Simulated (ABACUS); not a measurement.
**Geometry relaxation of ZnS (part 3 of 3)**

The same run, continued: ZnS (2 atoms in the cell); Kohn-Sham DFT of a periodic cell, r2SCAN, SG15 ONCV 1.2 PBE, no spin polarisation (ABACUS 3.10.1); cutoff 1360.57 eV, 7×7×7 k-mesh, fermi-dirac of 0.05 eV. The structure derives from an entry of the Crystallography Open Database.

Geometry of the input (Å; fractional positions):
```
3.8212  0.0000  0.0000
1.9106  3.3093  0.0000
1.9106  1.1031  3.1200
Zn 0.7500  0.7500  0.7500
S  0.0000  0.0000  0.0000
```

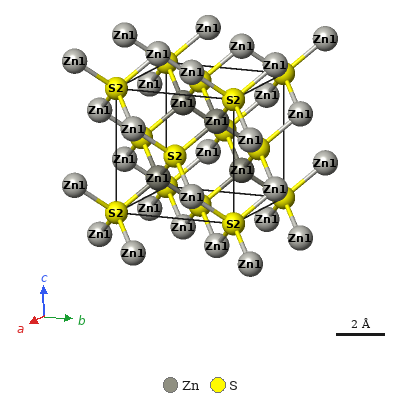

Figure 1. The structure as given in the input (ball-and-stick view of the cell 4 times as large as that of the calculation, set on its symmetry axes, seen slightly off an axis; neighbours outside the cell are drawn fainter; atoms are numbered from 1 in the order of the input).

**Summary**

| quantity | value |
| --- | --- |
| outcome | converged |
| space group (tolerance 0.01 Å) | F-43m (216) |
| electrons treated | 26 |
| free energy | −5727.8756 eV |
| Fermi energy | 8.483 eV |
| gap on the k-point mesh | 2.71 eV |
| pressure | 0.00 GPa |
| final volume | 39.80 Å³ |
| largest force (length of the vector) at the end | under 0.001 eV/Å |
| final cell | a = 3.832 Å, b = 3.832 Å, c = 3.832 Å, α = 60.00°, β = 60.00°, γ = 60.00° |

**Remarks**

Points of doubt noted for this run: home made orbitals.

Hardware: 4 MPI ranks of Intel Xeon Platinum 8488C (Sapphire Rapids). The host was shared with other jobs.
